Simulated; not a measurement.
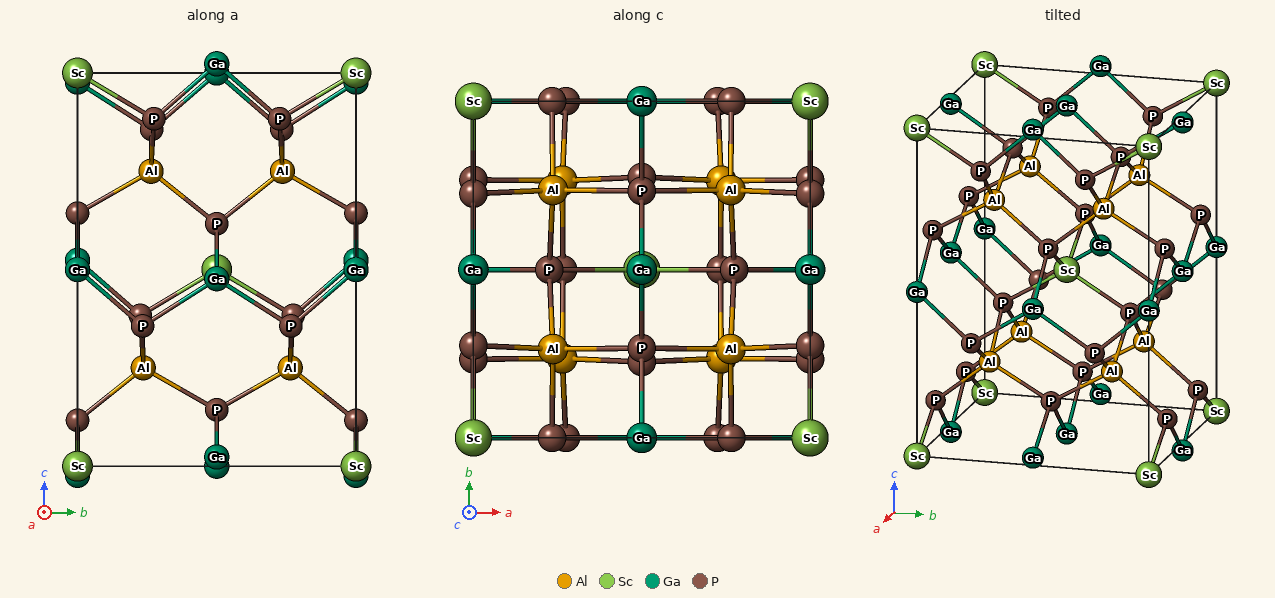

A ball-and-stick rendering, viewed along the a axis, along the c axis and slightly off an axis. One conventional unit cell is framed, with atoms on its boundary repeated.

Lattice parameters: a = 7.79 Å, b = 7.79 Å, c = 11.00 Å, α = 90.00°, β = 90.00°, γ = 90.00°.

Contacts drawn as bonds: Al–P up to 2.96 Å, Ga–P up to 2.98 Å, P–Sc up to 3.60 Å (cut-off distances).

The composition is ScAl4Ga3P8.

**Identify the Bravais lattice.**

Body-centred tetragonal.

**To which atoms is each Al bonded?**

Four P in a tetrahedral arrangement at about 2.4 Å.

**Is the bonded network molecular, chain-like, layered or three-dimensional?**

The bonds build a three-dimensional framework.

Source of the structure: a structure listed in the Materials Project, repeated into a supercell with a point defect put in. The atoms were relaxed in a fixed cell with the program, DFT PBE, scalar-relativistic, plane waves, PAW.

Time and hardware: the PBE relaxation behind this (16 atoms in its input) took 11 s (wall time) on 4 threads of Arm Neoverse V1, with a peak memory of 0.6 GiB. The host was shared, and the program was a development build.
